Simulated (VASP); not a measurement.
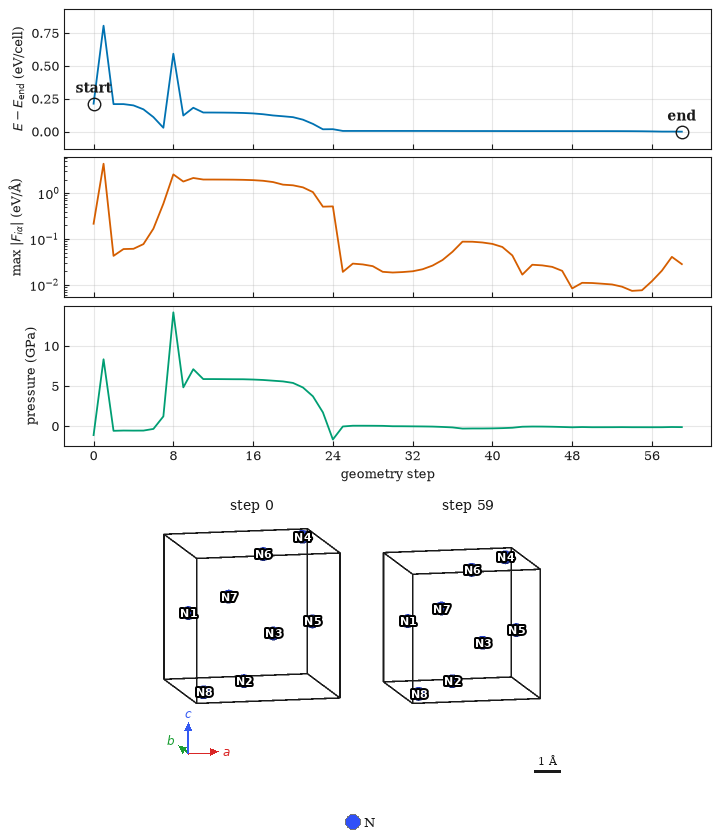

First and last geometry of a relaxation of solid N (set up in P2_13), with the history of the run. Style: ball-and-stick. Shown: the cell of the calculation, slightly off an axis.

The run lets cell and atoms move.

Level of theory: VASP 6.6.1, Kohn-Sham DFT of a periodic cell, LDA, VASP PAW LDA potentials, recommended.

The input:
```
SYSTEM = N
  PREC = Accurate
  ENCUT = 600
  EDIFF = 1E-6
  ISMEAR = 0
  SIGMA = 0.02
  LREAL = .FALSE.
  LASPH = .TRUE.
  NELM = 80
  ALGO = Normal
  ISIF = 3
  LWAVE = .FALSE.
  LCHARG = .FALSE.
  IBRION = 2
  NSW = 60
  EDIFFG = -0.005
  KPAR = 4
```

Command:
```bash
cat potpaw_LDA.64/N/POTCAR > POTCAR
mpirun -np 4 vasp_std > vasp.out
```

What do the curves and the structures tell?

The relaxation stopped without meeting its thresholds, so the last structure isn't shown to be converged. The largest moves relative to the cell, 0.14 Å, are those of N1, N2, N3 and N4. N4 goes along [−1 −1 −1]. The volume changes by −29.2 %, with a = b = c 5.815 → 5.183 Å (−10.9 %). The space group (tolerance 0.01 Å) goes from P2_13 (No. 198) to Pa-3 (No. 205). After 59 geometry steps the energy has fallen by 0.213 eV per cell of the calculation. Largest force component: 0.22 eV/Å at the start, 0.029 eV/Å at the end. Pressure: −1.10 GPa at the start and −0.11 GPa at the end. At step 1 the optimiser overshot: the energy rose above the start, and later steps came back. The volume changes by over a tenth within one run on a fixed set of plane waves, so the end point should be relaxed again from the new cell.

Limits of the set-up: without a dispersion correction the spacing of layers or molecules that only dispersion holds together is unreliable.

Cost: the LDA cell relaxation behind this (8 atoms in its input) lasted 9.2 min of wall time on 4 MPI ranks of AMD EPYC 7R13 (Zen 3). The host was shared with other jobs, which can slow a run.
